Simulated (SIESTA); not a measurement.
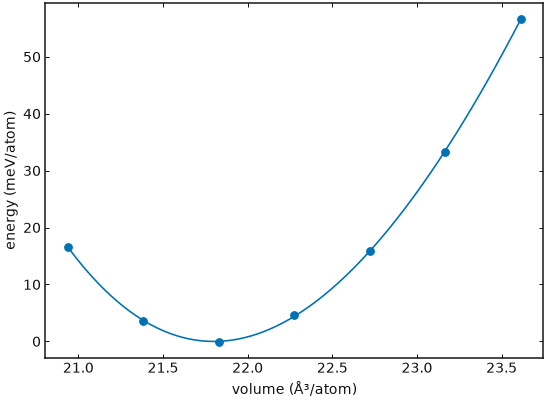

The picture above shows the energy against volume for TePt, space group P6_3/mmc (No. 194).

Starting cell:
```yaml
crystal:
  lattice:
    - [4.26288, 0.00000, 0.00000]
    - [-2.13144, 3.69176, 0.00000]
    - [0.00000, 0.00000, 5.66177]
  atoms:
    - { symbol: Pt, position: [0.00000, 0.00000, 0.00000] }
    - { symbol: Pt, position: [0.00000, 0.00000, 0.50000] }
    - { symbol: Te, position: [0.33333, 0.66667, 0.25000] }
    - { symbol: Te, position: [0.66667, 0.33333, 0.75000] }
```

How it was computed, with SIESTA 5.4.2: DFT in numerical atomic orbitals with pseudopotentials, no spin polarisation; energies at scaled volumes of the given cell, shape and fractions fixed, counted from the fit's minimum, third-order Birch-Murnaghan fit. Level: PBEsol.

k mesh 7×7×5; occupations Fermi–Dirac; smearing width 0.05 eV; potentials PseudoDojo 0.4 standard, converted to PSML, two zetas on semicore shells; program settings basis DZP, mesh cutoff 800 Ry.

This calculation gives: equilibrium volume 21.80 Å³/atom and bulk modulus 143 GPa.

Now the level changes from PBEsol to LDA. How do these quantities change?

The equilibrium volume falls from 21.80 to 21.43 Å³/atom (−1.7 %) and the bulk modulus rises from 143 to 151 GPa (+5.6 %).

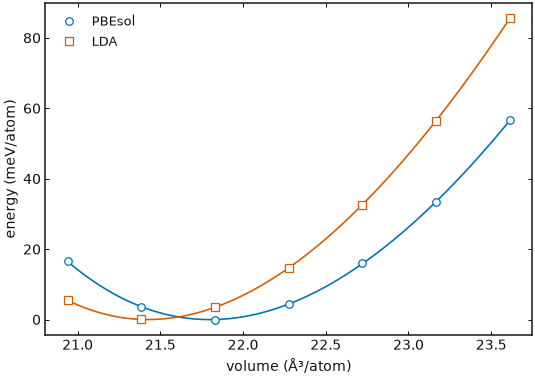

The two results together.

For both, limits of the calculation: mulliken charges of long orbitals; short basis over semicore shells; spin-orbit coupling left out, heavy elements; the atomic fractions, and in a volume scan the shape, are frozen while scaling, which makes layered, chain and framework solids too stiff.

V0 and the bulk modulus come from third-order Birch–Murnaghan fits.

Wall time of the runs with 4 atoms in the input: PBEsol single point (7 runs), 49 to 55 s each; LDA single point (7 runs), 61 to 69 s each; PBEsol equation of state, 6 min; LDA equation of state, 7.4 min. They ran on one thread of AMD EPYC 9R45 (Zen 5) or Arm Neoverse V1. The times give a sense of scale, and aren't a controlled comparison. The hosts were shared with other jobs.
